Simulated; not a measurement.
```yaml
crystal:
  lattice:
    - [2.43132, 0.00000, -2.43132]
    - [-2.43132, 2.43132, 0.00000]
    - [5.83322, 5.83322, 5.83322]
  atoms:
    - { symbol: Zr, position: [0.00000, 0.00000, 0.00000] }
    - { symbol: Zr, position: [0.66667, 0.33333, 0.33333] }
    - { symbol: Zr, position: [0.33333, 0.66667, 0.66667] }
    - { symbol: S, position: [0.33333, 0.66667, 0.16667] }
    - { symbol: S, position: [0.00000, 0.00000, 0.50000] }
    - { symbol: S, position: [0.66667, 0.33333, 0.83333] }
```

Space group R-3m; PAW files of the earlier set (soft_1).

Theory: DFT PBEsol, scalar-relativistic, plane waves, PAW.

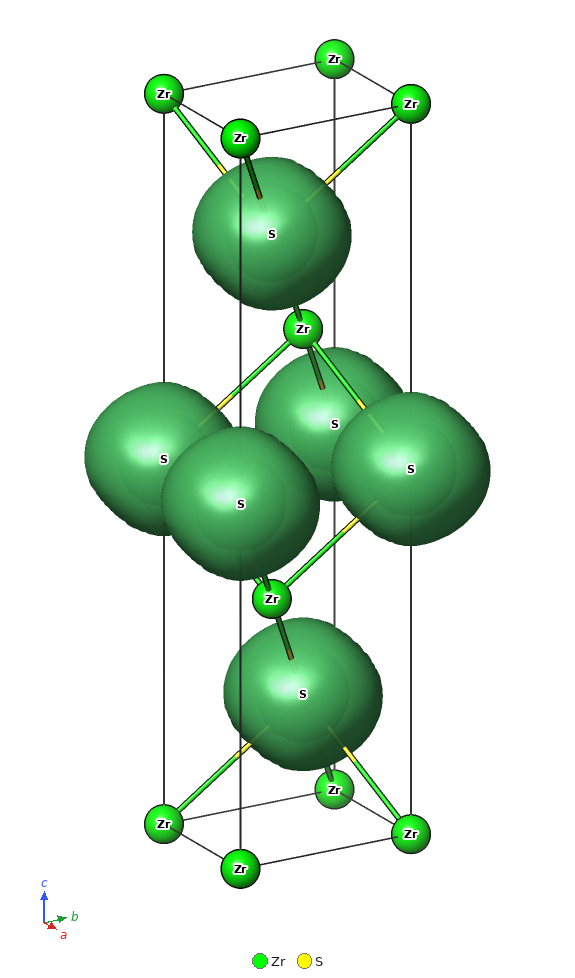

ZrS. Isosurface of the electron localisation function at 0.75 (green), seen slightly off an axis. Only the valence region is drawn (cores and ρ < 0.01 e/Å³ removed). Sticks mark near contacts.

Core electrons are frozen (PAW), and the valence fields are smoothed inside the atomic spheres.

**Where are the electrons localised?**

At this value the surface marks out three regions wrapped around S (the valence shell of each), counted in one cell of 6 atoms. Any copies at cell faces, edges or corners count once.

Values along some short contacts:
Zr–S (2.60 Å): the ELF peaks at about 0.85 in the valence shell of S, 0.8 Å from its nucleus, and is about 0.25 at the midpoint: no shared electron pair shows on this line.

**Does the calculation give a band gap?**

It is gapless in this calculation (a metal or semimetal).

Timing: the PBEsol single point behind this (2 atoms in its input) took 33 s (wall time) on one thread of Arm Neoverse N1, with a peak memory of 0.45 GiB. The command was `dft run input.yaml --threads 1 --pin off --max-ram 2048MiB --backend cpu --events-out ev --progress --plain --runs-dir out`. The host was shared, so the time is rough. The program was a development build.
